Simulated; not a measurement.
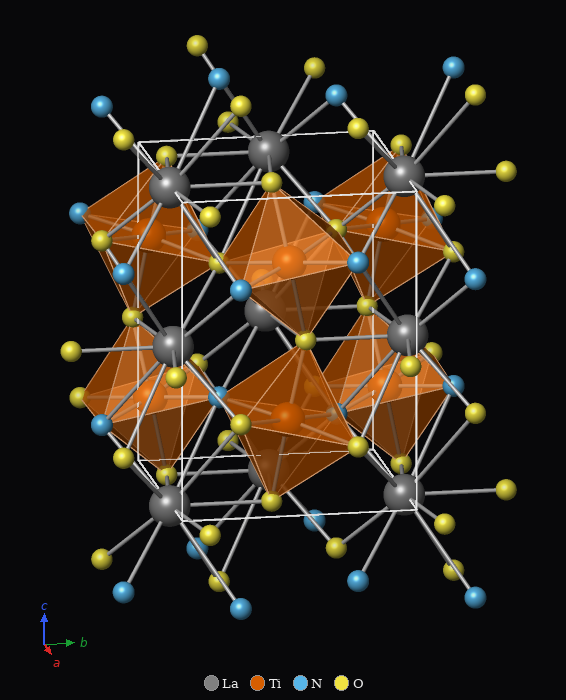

View slightly off an axis, drawn as a polyhedral model. Atoms at the boundary of the conventional unit cell (the box) are drawn once for each face, edge or corner they touch. A few atoms beyond the faces are included.

LaTiNO2, space group I2_12_12_1 (No. 24), a = 5.614 Å, b = 5.629 Å, c = 7.778 Å, α = 90.00°, β = 90.00°, γ = 90.00°. The model was built from a structure listed in the Materials Project. Earlier steps of the study may have refined or changed the cell and positions. It went into a calculation with the program.

This one geometry was computed with an electronic-structure code (DFT, plane waves, PAW) at six levels of theory: PBE, HSE06, LDA, PBE with spin-orbit coupling, PBE0 and dielectric-dependent PBE0 (fraction 1/eps_inf of PBE). It was relaxed beforehand with r2SCAN.

Question: Which level gives the highest pressure at this volume, and what does that say about its equilibrium volume?

Answer: Highest: PBE (2.8 GPa) and PBE with spin-orbit coupling (2.8 GPa), which points to the largest equilibrium volume. Lowest, with the smallest volume: LDA (-8.7 GPa). Levels within 0.5 GPa of each other can't be told apart.

Question: How does the band gap change with the level of theory?

Answer: LDA: a gap of 1.24 eV, indirect; PBE with spin-orbit coupling: a gap of 1.32 eV, indirect; PBE: a gap of 1.32 eV, indirect; dielectric-dependent PBE0 (fraction 1/eps_inf of PBE): a gap of 2.07 eV, indirect; HSE06: a gap of 2.29 eV, indirect; PBE0: a gap of 2.99 eV, indirect.

Question: Collect the results in a table.

Answer:
| level | cutoff (eV) | k-mesh of the run's cell | gap (eV) | pressure (GPa) |
| --- | --- | --- | --- | --- |
| PBE | 420 | 6×6×6 | 1.32 | 2.8 |
| HSE06 | 420 | 4×4×4 | 2.29 | -2.5 |
| LDA | 420 | 6×6×6 | 1.24 | -8.7 |
| PBE with spin-orbit coupling | 420 | 6×6×6 | 1.32 | 2.8 |
| PBE0 | 420 | 4×4×4 | 2.99 | -2.5 |
| dielectric-dependent PBE0 (fraction 1/eps_inf of PBE) | 420 | 4×4×4 | 2.07 | 0.3 |

Gaps are taken on the k-mesh, the band path or extra points of each run.

Time and hardware: 6 timed runs behind this (inputs of 10 atoms) took 17 s to 6.1 min of wall time each (median 56 s), on 2 threads of AMD EPYC 7R13 (Zen 3), plus one NVIDIA H100 GPU for 4 of the runs. Among them: LDA single point, 17 s on 2 threads; PBE band structure, 23 s on 2 threads; HSE06 single point, 89 s on one NVIDIA H100 GPU, with 2 threads; PBE0 single point, 2 min on one NVIDIA H100 GPU, with 2 threads. Each time covers all that its run computed. The hosts were shared with other jobs. The program was a development build.
